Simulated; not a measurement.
Given this structure:

```cif
data_structure
_symmetry_space_group_name_H-M 'P 21/m'
_symmetry_Int_Tables_number 11
_cell_length_a 5.1853
_cell_length_b 3.6495
_cell_length_c 9.2466
_cell_angle_alpha 90.000
_cell_angle_beta 97.453
_cell_angle_gamma 90.000
_cell_volume 173.50
loop_
_atom_site_label
_atom_site_type_symbol
_atom_site_symmetry_multiplicity
_atom_site_Wyckoff_symbol
_atom_site_fract_x
_atom_site_fract_y
_atom_site_fract_z
_atom_site_occupancy
Zr1 Zr 2 e 0.28485 0.75000 0.65079 1
S1 S 2 e 0.87417 0.75000 0.17770 1
S2 S 2 e 0.23774 0.25000 0.44723 1
S3 S 2 e 0.52427 0.25000 0.82175 1
```

**Say what kind of structure these coordinates give.**

The stoichiometry is ZrS$_{3}$. The atoms follow space group P2_1/m (No. 11); the Bravais lattice is primitive monoclinic. Content of the cell: 2 Zr, 6 S (Z = 2). The coordination shell of Zr holds eight S at 2.61 to 2.74 Å. S takes three kinds of site: 2e with two Zr and one S in a trigonal pyramidal arrangement (2.62 Å to Zr, 2.07 Å to S); 2e with four Zr at 2.61 to 2.74 Å; 2e with two Zr and one S in a trigonal pyramidal arrangement (2.62 Å to Zr, 2.07 Å to S). Some metal-metal contacts may not be counted. The contacts within bonding distance build ZrS3 layers parallel to (001).

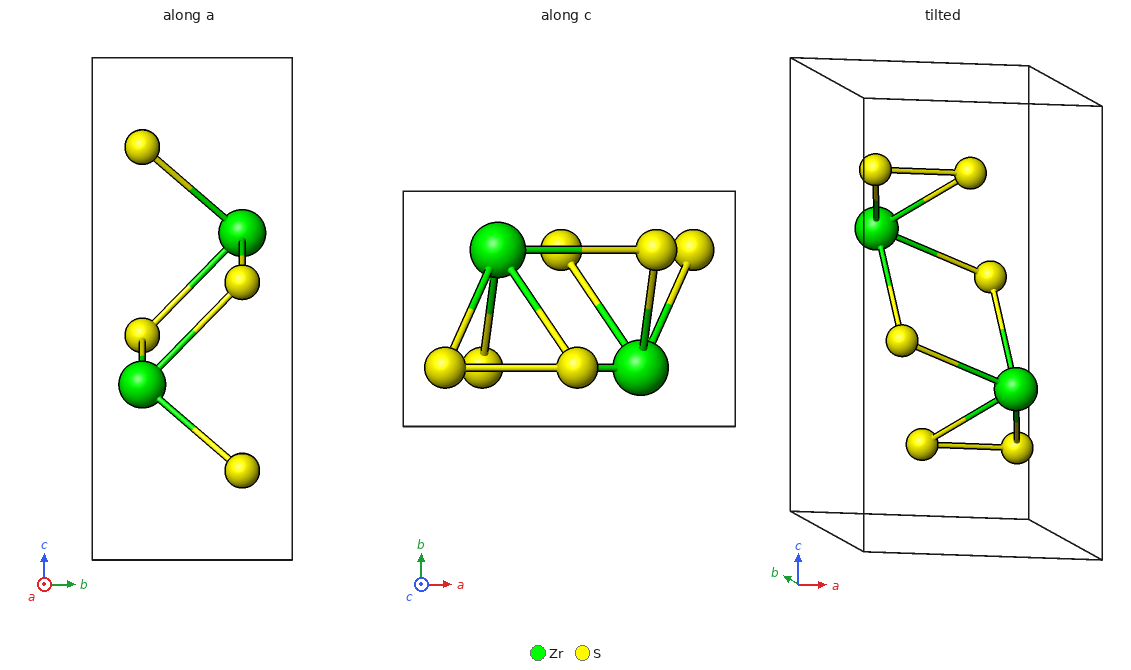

Shown here is a ball-and-stick view of the crystal, taken along the a axis, along the c axis and slightly off an axis. One conventional unit cell is outlined, and atoms on its boundary appear in each equivalent place.

It derives from a structure listed in the Materials Project, with elements exchanged, so it need not be a known form of the compound. This is the structure after a relaxation with DFT r2SCAN, scalar-relativistic, plane waves, PAW.

Run time: a run of the r2SCAN cell relaxation behind this (8 atoms in its input) took 2.5 min (wall time) on 2 threads of AMD EPYC 7R43 (Zen 3), with a peak memory of 1.1 GiB. Command: `dft run input.yaml --threads 2 --pin off --max-ram 5120MiB --backend cpu --events-out ev --progress --plain --runs-dir out`. The host was shared, so the time is rough. The program was a development build.
